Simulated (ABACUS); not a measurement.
# A series of single points on AgI

System: AgI (F-43m, 2 atoms in the cell).
Method: Kohn-Sham DFT of a periodic cell, PBEsol, PseudoDojo NC SR 0.4.1 PBEsol standard, no spin polarisation (ABACUS 3.10.1).

The 7 runs differ only in the geometry, by an even scaling of the cell at fixed fractional positions. The structure derives from an entry of the Crystallography Open Database.

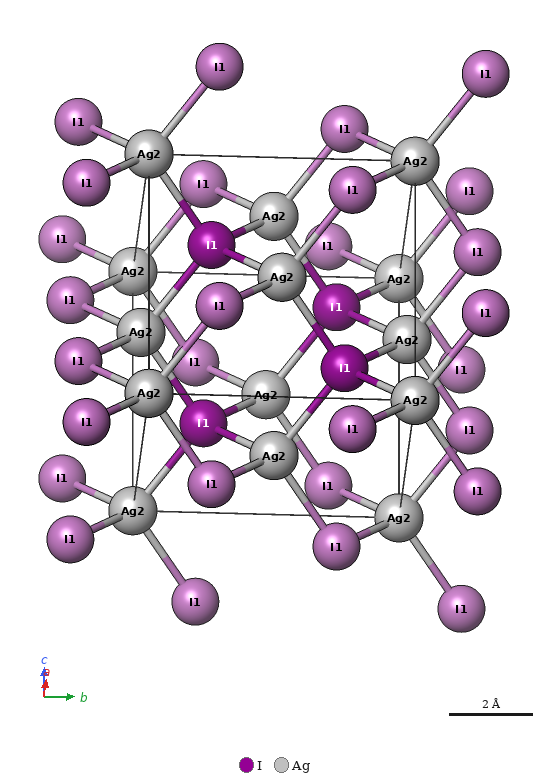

Figure 1. The structure of run 4 (ball-and-stick view of the cell 4 times as large as that of the calculation, set on its symmetry axes, seen at an oblique angle; neighbours outside the cell are drawn fainter; atoms are numbered from 1 in the order of the input). An atom can appear more than once, as a periodic image.

**The input of run 4**
```
INPUT_PARAMETERS
suffix              AgI
calculation         scf
basis_type          pw
pseudo_dir          ./
symmetry            1
dft_functional      pbesol
ecutwfc             82
pseudo_rcut         7
nspin               1
nbands              17
ks_solver           dav
smearing_method     fd
smearing_sigma      0.00367493
scf_thr             1e-08
scf_nmax            100
mixing_type         broyden
mixing_beta         0.7
cal_force           1
cal_stress          1
kpar                4
```

**File STRU of run 4**
```
ATOMIC_SPECIES
I 126.9045 I.upf
Ag 107.8682 Ag.upf

LATTICE_CONSTANT
1.8897261246

LATTICE_VECTORS
0.0000000000 3.2365000000 3.2365000000
3.2365000000 0.0000000000 3.2365000000
3.2365000000 3.2365000000 0.0000000000

ATOMIC_POSITIONS
Direct

I
0.0
1
0.7500000000 0.7500000000 0.7500000000 1 1 1

Ag
0.0
1
0.0000000000 0.0000000000 0.0000000000 1 1 1
```

**File KPT of run 4**
```
K_POINTS
0
Gamma
7 7 7 0 0 0
```

Command:
```bash
OMP_NUM_THREADS=1 mpirun -np 4 abacus > log
```

Run 2 differs from it as follows:
```diff
-0.0000000000 3.2365000000 3.2365000000
-3.2365000000 0.0000000000 3.2365000000
-3.2365000000 3.2365000000 0.0000000000
+0.0000000000 3.1927581514 3.1927581514
+3.1927581514 0.0000000000 3.1927581514
+3.1927581514 3.1927581514 0.0000000000
```

**Results, with one run withheld**

```csv
run,volume per atom (Å³),"free energy per atom, from the lowest run given (meV)",pressure (GPa),gap on the mesh (eV)
1,31.868,11.66,2.16,1.19
2,32.546,?,?,?
3,33.224,0.55,0.44,1.20
4,33.902,0.00,−0.27,1.20
5,34.580,2.25,−0.89,1.20
6,35.258,6.95,−1.43,1.20
7,35.936,13.80,−1.90,1.21
```

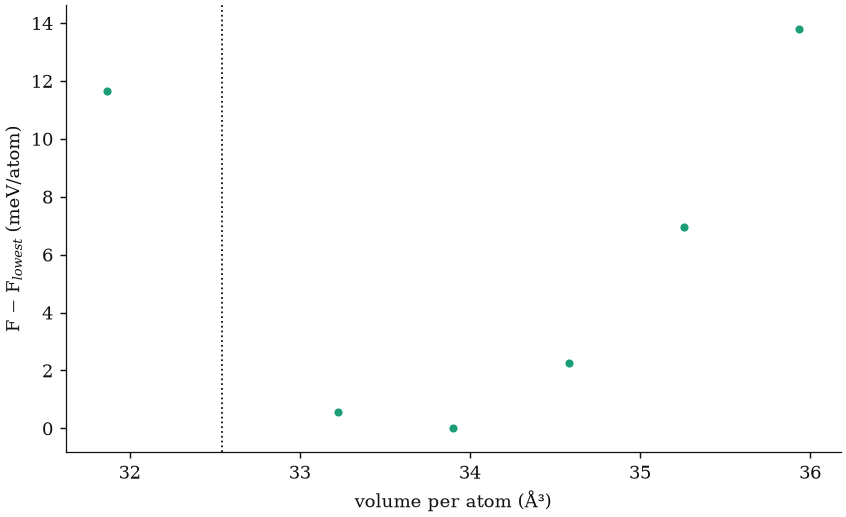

Figure 2. Free energy per atom of the runs given; the dotted line marks run 2.

Estimate the energy of run 2 from the others.

A cubic polynomial in V^(−2/3) (the Birch–Murnaghan form), fitted to the 6 runs given, misses them by under 0.01 meV per atom. With x = V^(−2/3) − 0.09513 Å⁻², it reads F = 0.33964 − 1299.4 x + 8.6457e+05 x² + 6.9374e+06 x³ (meV per atom). At run 2 it gives 4.29 meV per atom, and the run itself gives 4.29. The slope of the fit gives a pressure −dF/dV of 1.29 GPa there, and the run prints 1.24 GPa. The two needn't agree exactly: the fit is approximate, and the printed stress carries an error of its own. The fit has its minimum at 33.686 Å³ per atom, where V d²F/dV² gives 34.2 GPa: the bulk modulus at this level, since symmetry fixes the shape and the positions.

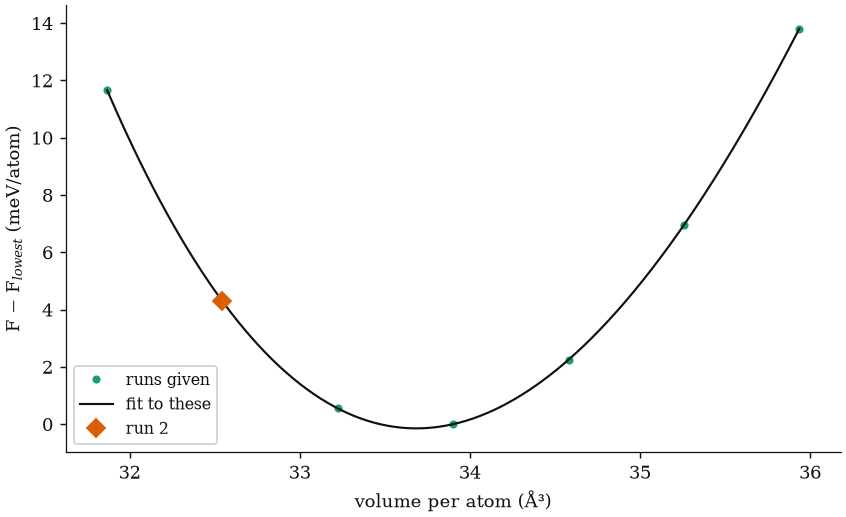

Figure 3. The fit and the withheld run.

**Some lines of the output (run 2)**
```
[...]
                          Volume (Bohr^3) = 439.263
                             Volume (A^3) = 65.092
 E_Fermi        0.5147958351         7.0041566637
 E_Fermi        0.4941707512         6.7235380010
 E_Fermi        0.5030728706         6.8446575500
 E_Fermi        0.5032004969         6.8463939942
 E_Fermi        0.5033212666         6.8480371499
 E_Fermi        0.5034928806         6.8503720789
 E_KS(sigma->0) -335.7250757696      -4567.7739919485
 E_Fermi        0.5035334294         6.8509237740
 final etot is -4567.773992 eV
 EFERMI = 6.850923774 eV
 TOTAL-PRESSURE: 12.409620 KBAR
 !FINAL_ETOT_IS -4567.7739919974783334 eV
```

Timing: 7 timed runs behind this (PBEsol equation of state; inputs of 2 atoms) took 4.9 to 6.7 s of wall time each (median 5 s), on 4 MPI ranks of AMD EPYC 9R45 (Zen 5). The hosts were shared, so the times are rough.
